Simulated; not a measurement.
**A series of single points on SnO**

System: SnO (P2₁/c, 8 atoms in the cell).
Method: DFT PBEsol, scalar-relativistic, plane waves, PAW, no spin polarisation.

The 5 runs differ only in the geometry, by a shift of atoms along one path in a fixed cell. The shift s is measured from run 3: Sn4 moves along the Cartesian direction (−0.71, −0.71, 0.00), and Sn1, Sn2, Sn3, O5, O6, O7 and O8 with it in fixed proportion. The structure derives from an entry of the Crystallography Open Database.

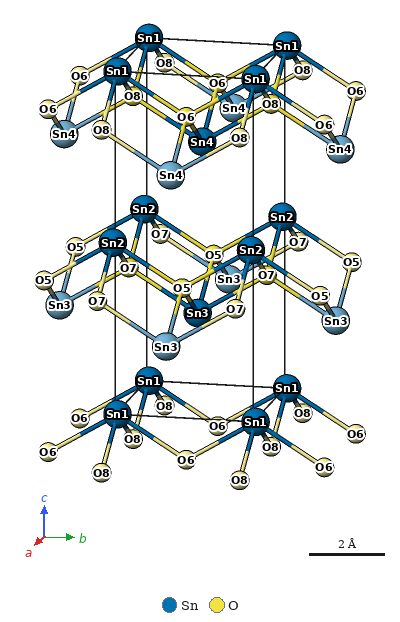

Figure 1. The structure of run 3 (ball-and-stick view of the cell of the calculation, seen slightly off an axis; neighbours outside the cell are drawn fainter; atoms are numbered from 1 in the order of the input).

### Input of run 3
```yaml
crystal:
  lattice:
    - [2.6904552953, -2.6904757091, 0.0]
    - [2.6904552953, 2.6904757091, 0.0]
    - [0.0, 0.0, 9.494819846]
  atoms:
    - { symbol: Sn, position: [0.9991838544, 0.0165790555, 0.9998586305] }
    - { symbol: Sn, position: [0.0008161456, 0.9834209445, 0.4998586305] }
    - { symbol: Sn, position: [0.5008161456, 0.4834209445, 0.2571413694] }
    - { symbol: Sn, position: [0.4991838544, 0.5165790555, 0.7571413694] }
    - { symbol: O, position: [0.0007845765, 0.4851367988, 0.3785031789] }
    - { symbol: O, position: [0.9992154235, 0.5148632012, 0.8785031789] }
    - { symbol: O, position: [0.5007845765, 0.9851367988, 0.378496821] }
    - { symbol: O, position: [0.4992154235, 0.0148632012, 0.878496821] }
basis:
  ecutwfc: 420
kpoints:
  mp_grid: { grid: [10, 10, 4] }
hamiltonian:
  xc: pbesol
scf:
  occupations: { method: gaussian, width: 0.15 }
output:
  forces: true
  stress: true
  eigenvalues: true
```

Command:
```bash
dft run input.yaml --threads 2 --pin off --max-ram 5120MiB --backend cpu --events-out ev --progress --plain --runs-dir out
```

Lattice vectors (Å) and fractional positions of run 3:
```
   2.690455   -2.690476    0.000000
   2.690455    2.690476    0.000000
   0.000000    0.000000    9.494820
Sn  0.999184  0.016579  0.999859
Sn  0.000816  0.983421  0.499859
Sn  0.500816  0.483421  0.257141
Sn  0.499184  0.516579  0.757141
O   0.000785  0.485137  0.378503
O   0.999215  0.514863  0.878503
O   0.500785  0.985137  0.378497
O   0.499215  0.014863  0.878497
```

Run 2 differs from it as follows:
```diff
-    - { symbol: Sn, position: [0.9991838544, 0.0165790555, 0.9998586305] }
-    - { symbol: Sn, position: [0.0008161456, 0.9834209445, 0.4998586305] }
-    - { symbol: Sn, position: [0.5008161456, 0.4834209445, 0.2571413694] }
-    - { symbol: Sn, position: [0.4991838544, 0.5165790555, 0.7571413694] }
-    - { symbol: O, position: [0.0007845765, 0.4851367988, 0.3785031789] }
-    - { symbol: O, position: [0.9992154235, 0.5148632012, 0.8785031789] }
-    - { symbol: O, position: [0.5007845765, 0.9851367988, 0.378496821] }
-    - { symbol: O, position: [0.4992154235, 0.0148632012, 0.878496821] }
+    - { symbol: Sn, position: [0.9991807265, 0.0244636384, 0.999856838] }
+    - { symbol: Sn, position: [0.0008192735, 0.9755363616, 0.499856838] }
+    - { symbol: Sn, position: [0.5008192735, 0.4755363616, 0.2571431619] }
+    - { symbol: Sn, position: [0.4991807265, 0.5244636384, 0.7571431619] }
+    - { symbol: O, position: [0.0007872122, 0.4780948507, 0.3785047684] }
+    - { symbol: O, position: [0.9992127878, 0.5219051493, 0.8785047684] }
+    - { symbol: O, position: [0.5007872122, 0.9780948507, 0.3784952316] }
+    - { symbol: O, position: [0.4992127878, 0.0219051493, 0.8784952316] }
```

### Results, with one run withheld

| run | shift s of Sn4 (Å) | free energy per atom, from the lowest run given (meV) | pressure (GPa) | force along the path (eV/Å) |
| --- | --- | --- | --- | --- |
| 1 | −0.0600 | 3.38 | 0.17 | 0.557 |
| 2 | −0.0300 | ? | ? | ? |
| 3 | 0.0000 | 0.21 | 0.05 | 0.286 |
| 4 | 0.1200 | 0.00 | 0.04 | −0.258 |
| 5 | 0.1500 | 1.22 | 0.09 | −0.394 |

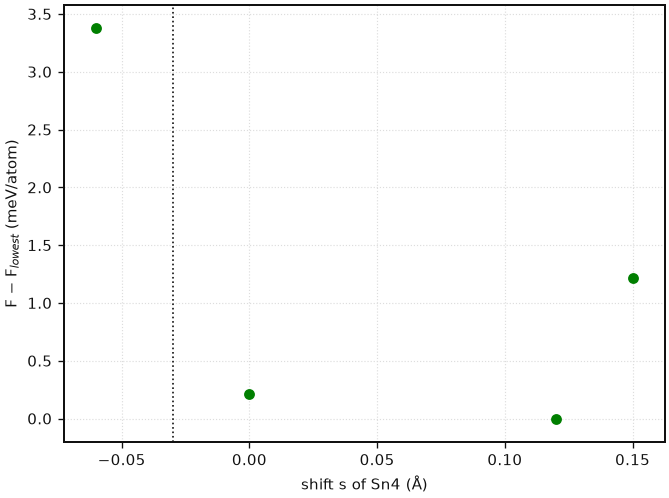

Figure 2. Free energy per atom of the runs given; the dotted line marks run 2.

Estimate the energy of run 2 from the others.

A quadratic polynomial in the coordinate, fitted to the 4 runs given, misses them by under 0.01 meV per atom. With x = s − 0.0525, it reads F = −0.88683 − 6.025 x + 283.54 x² (meV per atom). At run 2 it gives 1.54 meV per atom, and the run itself gives 1.54. The slope of the fit gives a force −dF/ds of 0.422 eV/Å along the path (summed over the atoms that move), and the printed forces give 0.422 eV/Å. The fit has its minimum at s = 0.0631 Å.

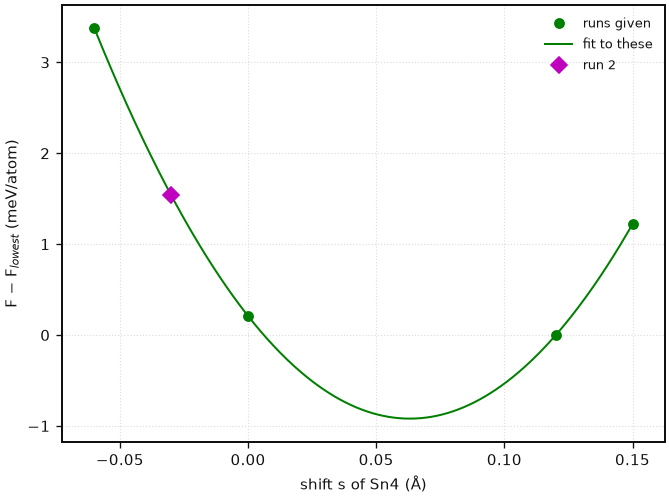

Figure 3. The fit and the withheld run.

### Output, shortened to warnings, some set-up lines, iterations and results (run 2)
```
Basis set: ecut = 420 eV, 2687 PW (Γ), exchange–correlation on 54×54×128 points (8 copies of the dense FFT grid, shifted against one another)
Symmetry: 4 space group operations
k-points: 156 of 400
Initial density: superposition of atomic densities (neutral atoms: chi_scale 0, normalization atom), corrected by the library's trained network
[...]
SCF iter   1: F=—  HF=-26042.875728 eV  |F-HF|=—  |Δ(HF+E_count)|=         —  Δρ=1.40e-2  dr2=2.26e-1  ethr=1.77e-3  ⟨swp⟩=6.2  Hψ=28798  notcnv=0
SCF iter   2: F=—  HF=-26043.011744 eV  |F-HF|=—  |Δ(HF+E_count)|=   1.36e-1  Δρ=2.56e-2  dr2=7.96e-1  ethr=2.82e-4  ⟨swp⟩=2.0  Hψ=15780  notcnv=0  defer=444  recentre
SCF iter   3: F=—  HF=-26042.823458 eV  |F-HF|=—  |Δ(HF+E_count)|=   1.88e-1  Δρ=1.25e-3  dr2=1.96e-3  ethr=2.82e-4  ⟨swp⟩=2.0  Hψ=10967  notcnv=0  defer=444
SCF iter   4: F=—  HF=-26042.823782 eV  |F-HF|=—  |Δ(HF+E_count)|=   3.24e-4  Δρ=5.05e-4  dr2=4.49e-4  ethr=2.45e-6  ⟨swp⟩=2.0  Hψ=14962  notcnv=0  defer=237
SCF iter   5: F=—  HF=-26042.823657 eV  |F-HF|=—  |Δ(HF+E_count)|=   1.25e-4  Δρ=1.34e-4  dr2=2.48e-5  ethr=5.61e-7  ⟨swp⟩=3.0  Hψ=13311  notcnv=0  defer=237
SCF iter   6: F=—  HF=-26042.823647 eV  |F-HF|=—  |Δ(HF+E_count)|=   9.80e-6  Δρ=3.51e-5  dr2=2.42e-6  ethr=3.10e-8  ⟨swp⟩=2.1  Hψ=8823  notcnv=0  defer=225
SCF iter   7: F=-26042.823648 eV  HF=-26042.823648 eV  |F-HF|=4.08e-9  |Δ(HF+E_count)|=   1.95e-7  Δρ=6.93e-6  dr2=6.19e-8  ethr=1.25e-10  ⟨swp⟩=9.3  Hψ=39299  notcnv=0
SCF 1 converged in 7 iterations: F = -26042.823648 eV  dr2 = 6.19e-8
SCF converged after 7 iterations
Free energy (F): -26042.823648 eV
Harris-Foulkes:  -26042.823648 eV  (|F-HF|=4.08e-9)
Internal energy: -26042.820480 eV  (E = F + TS)
E sigma→0 (E₀):  -26042.822064 eV
Entropy (-TS):   -0.003167 eV (-0.396 meV/atom)
Fermi energy:    10.187072 eV
--- Per-component energies (eV) ---
  E_band       = -357.590319
  E_kinetic    = 1447.634381
  E_local      = -5181.100169  (includes V_loc(G=0)·N_el)
  E_nonlocal   = 72.733066
  E_hartree    = 2813.575953
  E_xc         = -1808.799820
  E_vxc        = -762.055925  (∫ρ·V_xc dr)
  E_paw        = -16870.370016  (= ΣΔE_a)
  E_vpaw       = -1561.960106  (= ΣTr[D̂ρ^β])
  E_aug_tail   = 0.009609  (compensation charges beyond the density's cutoff)
  E_ewald      = -6517.783994
  E_core_change = 1.280511  (= ΣΔE_core)
  E_smearing   = -0.003167  (= −TS)
  E_closure    = -0.000000  (closes the sum)
  Σ components = -26042.823648   (vs F -26042.823648, Δ=0.00e0)
--- Forces (eV/Å), atoms counted from 1 ---
  atom   1  Sn    -0.06496748    -0.06877076    -0.00843552
  atom   2  Sn     0.06496748     0.06877076    -0.00843552
  atom   3  Sn     0.06496748     0.06877076     0.00843552
  atom   4  Sn    -0.06496748    -0.06877076     0.00843552
  atom   5  O      0.00778560     0.00953509     0.00396942
  atom   6  O     -0.00778560    -0.00953509     0.00396942
  atom   7  O      0.00778560     0.00953509    -0.00396942
  atom   8  O     -0.00778560    -0.00953509    -0.00396942
  max |Σ_I F_I| component: 1.39e-17 eV/Å
--- Stress (GPa, compression-positive) ---
        0.091371      -0.030331       0.000000
       -0.030331       0.100316      -0.000000
        0.000000      -0.000000       0.116187
  P = ⅓ Tr σ = 0.1026 GPa (1.026 kbar)
```

Run times: 5 timed runs behind this (PBEsol single point; inputs of 8 atoms) needed 52 to 59 s of wall time each (median 56 s), on 2 threads of Intel Xeon at 2.5 GHz (Skylake/Cascade Lake). The hosts were shared, so the times are rough. The program was a development build.
